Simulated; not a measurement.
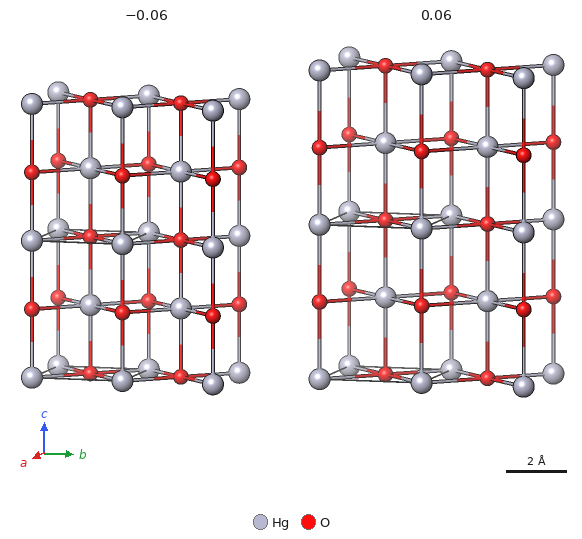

A crystal of HgO (set up in I4/mmm), under equal strain along all axes (cell held, atoms fixed by symmetry), with energies (extrapolated to zero smearing) counted from the relaxed crystal, which is the row at zero. The picture shows the first and the last member. Style: ball-and-stick. Shown: the cell of the calculation, repeated 1 × 2 × 2 with one cell outlined, slightly off an axis.

Computed with an electronic-structure code: DFT PBEsol, scalar-relativistic, plane waves, PAW. Set-up: plane-wave cutoff 420 eV; k-point mesh 12 × 12 × 8; occupations gaussian; smearing width 0.1 eV; no spin polarisation.

| strain | energy (meV/atom) | a (Å) | c (Å) |
| --- | --- | --- | --- |
| −0.06 | 247.54 | 3.177 | 4.650 |
| −0.04 | 101.03 | 3.244 | 4.749 |
| −0.02 | ? | ? | ? |
| 0.0 | 0.00 | 3.380 | 4.947 |
| 0.02 | 19.65 | 3.447 | 5.046 |
| 0.04 | 72.60 | 3.515 | 5.145 |
| 0.06 | 150.99 | 3.582 | 5.244 |

### Fill in the missing row.

A parabola through three neighbouring rows (−0.06, −0.04, 0.0) gives, with Lagrange weights, (−0.3333)(247.54) + (1.0000)(101.03) + (0.3333)(0.00) = 18.52 meV/atom. The calculation gives 23.24 meV/atom (a = 3.312 Å, c = 4.848 Å). The estimate is 4.72 meV/atom too low. From the first member to the last: Hg–O 2.325 → 2.622 Å, Hg–O 2.246 → 2.533 Å.

The whole series:

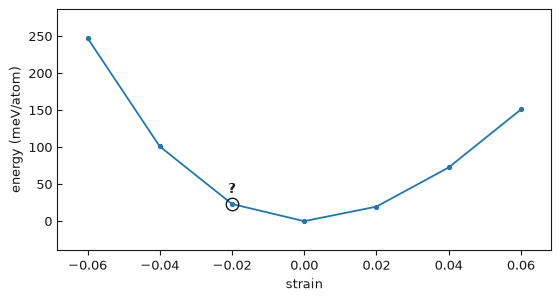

Time and hardware: 7 of the runs behind this (PBEsol single point; inputs of 4 atoms) took 7.4 to 11 s of wall time each (median 9.6 s), on one thread (processor not recorded). Launch command of the longest: `dft run input.yaml --threads 1 --pin off --max-ram 1331MiB --backend cpu --events-out ev --progress --plain --runs-dir out`. The program was a development build.
